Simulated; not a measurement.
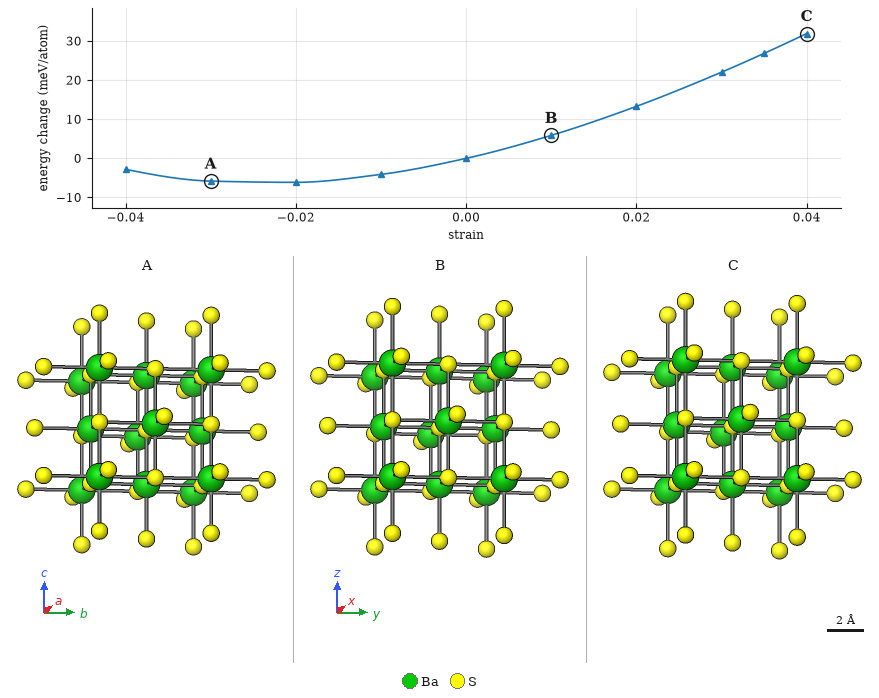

Energy scan for a crystal of BaS (Fm-3m), in which the cell is strained along z alone, with the atoms kept at their fractional coordinates. x, y and z are the Cartesian axes of the input. The lettered frames are marked on the plot. A ball-and-stick model of the conventional cell (4 times the calculation's cell), seen along the a axis, with a slight tilt. Lengths and directions refer to the drawn axes.

The calculation used an electronic-structure code, DFT LDA, scalar-relativistic, plane waves, PAW. (plane-wave cutoff 420 eV; k-point mesh 8 × 8 × 8; occupations gaussian; smearing width 0.05 eV; no spin polarisation). Energies (free energies at the smearing named) are counted from the cell as listed in its source, which wasn't relaxed.

Describe the profile.

Of the computed points the lowest is at the strain −0.02, −6.1 meV/atom. The end points stand at −2.8 meV/atom (−0.04) and 31.9 meV/atom (0.04). The unrelaxed reference is under a pressure of −2.5 GPa, which tilts the curve. The distortion takes the space group from Fm-3m to I4/mmm. At the strain −0.04 the cell of the drawing goes c 6.388 → 6.132 Å.

The computed points:

| strain | energy change (meV/atom) |
| --- | --- |
| −0.040 | −2.8 |
| −0.030 | −5.8 |
| −0.020 | −6.1 |
| −0.010 | −4.1 |
| 0.000 | 0.0 |
| 0.010 | 5.9 |
| 0.020 | 13.3 |
| 0.030 | 22.0 |
| 0.035 | 26.9 |
| 0.040 | 31.9 |

Time and hardware: 10 of the runs behind this (LDA single point; inputs of 2 atoms) took 1.8 to 3.7 s of wall time each (median 3.4 s), on one thread (processor not recorded). The program was a development build.
